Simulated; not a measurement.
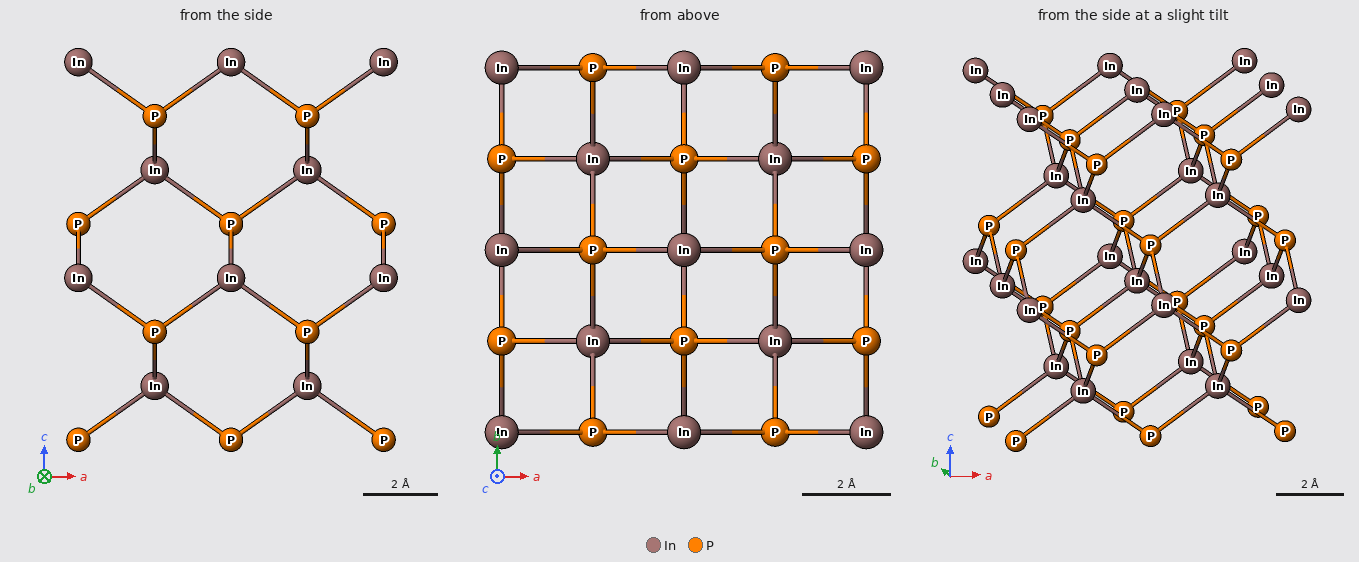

A ball-and-stick picture of a periodic slab, seen from the side, from above and from the side at a slight tilt. The surface normal points up in side views; the vacuum is left out. 2×2 cells are drawn in the plane, with atoms at the edges repeated.

The cell holds 4 In, 4 P.

Question: Are the two faces alike, and what ends them?

Answer: The top face ends in In, the bottom face in P. The faces differ, so the slab can carry a dipole.

Question: Estimate the thickness.

Answer: About 10 Å from the lowest to the highest atom.

Question: Go down through the slab and list the planes.

Answer: Eight planes: In / P / In / P / In / P / In / P.

The initial geometry was a structure as deposited in the Crystallography Open Database. The crystal was then opened or pressed together across a cut. It was run through an electronic-structure code as a DFT input.

At this level of theory the run's own cell isn't at rest (forces up to 0.6 eV/Å), so its distances can differ from those at equilibrium, the more so the softer the solid.

Timing: the r2SCAN single point behind this (8 atoms in its input) took 30 s of wall time on 2 threads of virtual AMD Turin (Zen 5), with a peak memory of 1.1 GiB. The host was shared with other jobs. The program was a development build.
